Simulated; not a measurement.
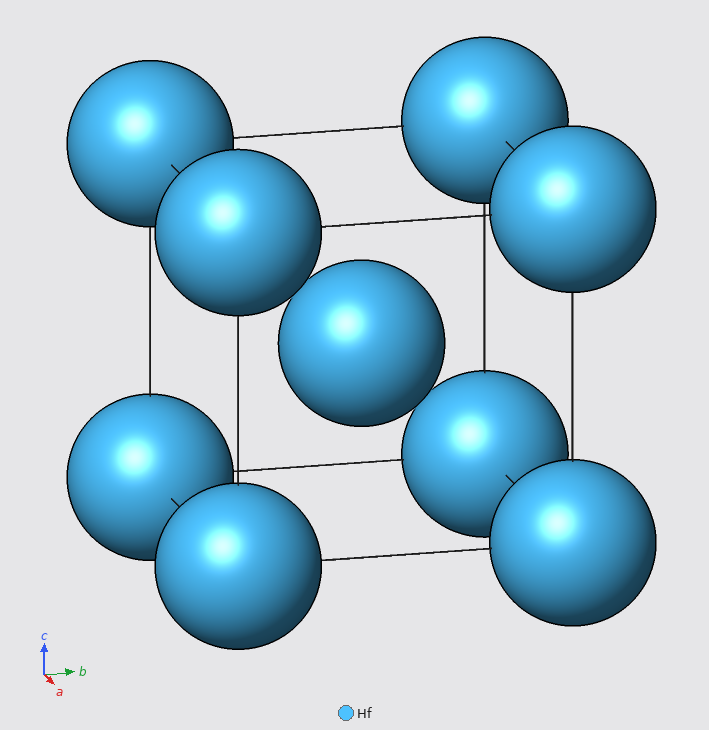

Spheres-only model, viewed slightly off an axis. Thin lines show the conventional unit cell, with boundary atoms drawn in all their periodic places.

Question: What is the number of atoms per cell?

Answer: 2 (hafnium), counting shared atoms by their share.

Question: Which of the Bravais lattices applies?

Answer: Body-centred cubic.

Question: Give the space group.

Answer: Im-3m (No. 229), with Hf on 2a.

Question: Identify the structure type.

Answer: Body-centred cubic (W type).

The cell started as a structure as deposited in the Crystallography Open Database. Earlier steps of the study, as a rule a relaxation of our own, may have changed the cell and positions, so they can lie some per cent off the listed ones. An electronic-structure calculation with the program was run on it.

At this level of theory the run's own cell isn't at rest (stretched, at -6 GPa), so its distances can differ from those at equilibrium, the more so the softer the solid.

A run of the r2SCAN single point behind this took 2.3 s (wall time) on one thread of Arm Neoverse V2, with a peak memory of 0.33 GiB. The host was shared with other jobs. The program was a development build.
